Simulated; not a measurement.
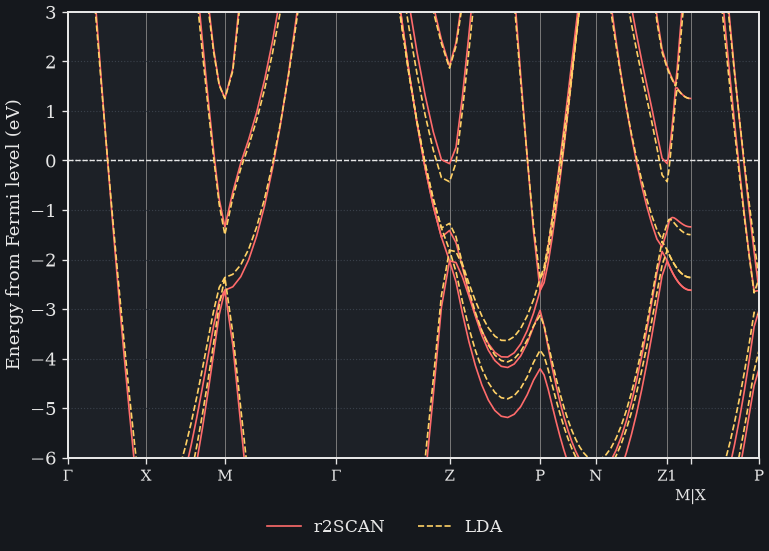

Band structures of Si, space group I4/mmm (No. 139), 1 atom in the primitive cell (a = 3.254 Å, c = 2.641 Å (tetragonal axes)), by two methods on the same cell. Each is counted from its own Fermi level.

Question: How do the methods compare?

Answer: Both give a metal. Levels within 1 eV of the Fermi level in either run differ by 0.15 eV on average and by 0.40 eV at most (between Γ and Z). Filled levels 1 to 5 eV under it lie 0.18 eV higher on average in LDA than in r2SCAN.

Settings. r2SCAN: built-in PAW, no spin polarisation, no spin-orbit coupling, 13×13×13 k mesh, 500 eV cutoff, Fermi-Dirac smearing of 0.05 eV. LDA: built-in PAW, no spin polarisation, no spin-orbit coupling, 13×13×13 k mesh, 420 eV cutoff, Fermi-Dirac smearing of 0.05 eV.

In reduced coordinates of the cell that was run, X is (0, 0, 0.5), M is (−0.5, 0.5, 0.5), Z is (0.415, 0.415, −0.415), P is (0.25, 0.25, 0.25), N is (0, 0.5, 0) and Z1 is (−0.415, 0.585, 0.415). The PAW data sets were made with another functional. This isn't the form of Si at room conditions, which is diamond.

Wall-clock times: LDA band structure, 1.3 s; r2SCAN band structure, 2.6 s. They ran on 2 threads of Arm Neoverse V2. The times give a sense of scale, and aren't a controlled comparison. The hosts were shared, and the program was a development build.
